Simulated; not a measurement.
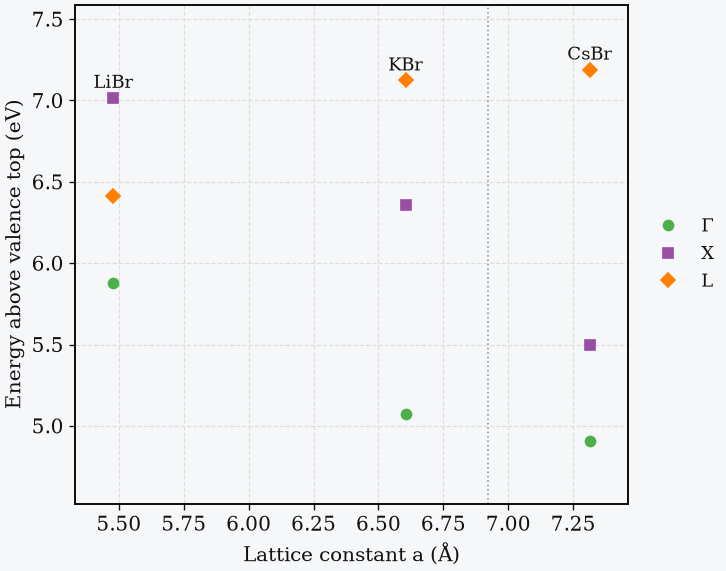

Lowest conduction level at each named k point, counted from the valence-band top at Γ, for four rocksalt crystals against the lattice constant, each in a cell relaxed with r2SCAN. All by the program with r2SCAN, without spin-orbit coupling, no moments; potentials: built-in PAW set.

| compound | a (Å) | k mesh | Γ (eV) | X (eV) | L (eV) |
| --- | --- | --- | --- | --- | --- |
| LiBr | 5.479 | 8×8×8 | 5.88 | 7.02 | 6.42 |
| KBr | 6.605 | 6×6×6 | 5.07 | 6.36 | 7.12 |
| CsBr | 7.314 | 6×6×6 | 4.91 | 5.50 | 7.19 |

Question: RbBr (a = 6.922 Å, dotted line) is left out. Estimate its value at Γ.

Answer: A straight line through the other values at Γ gives 5.04 eV. The run gives 4.89 eV at Γ, 6.09 eV at X and 7.22 eV at L, so the line is within 0.14 eV.

Question: With the valence top at Γ, which of these have their lowest conduction level there too?

Answer: LiBr, KBr, RbBr and CsBr (direct among these points).

The PAW data sets were made with another functional. LDA, GGA and most meta-GGA functionals understate gaps. Spin-orbit coupling is left out, which matters for Cs and Br. The usual form of CsBr is CsCl-type.

Cost: 4 timed runs behind this (r2SCAN single point; inputs of 2 atoms) took 0.84 to 5.4 s of wall time each, on 2 to 4 threads of Arm Neoverse V1 or Intel Xeon Platinum 8375C (Ice Lake), where recorded. Some hosts were shared with other jobs. The program was a development build.
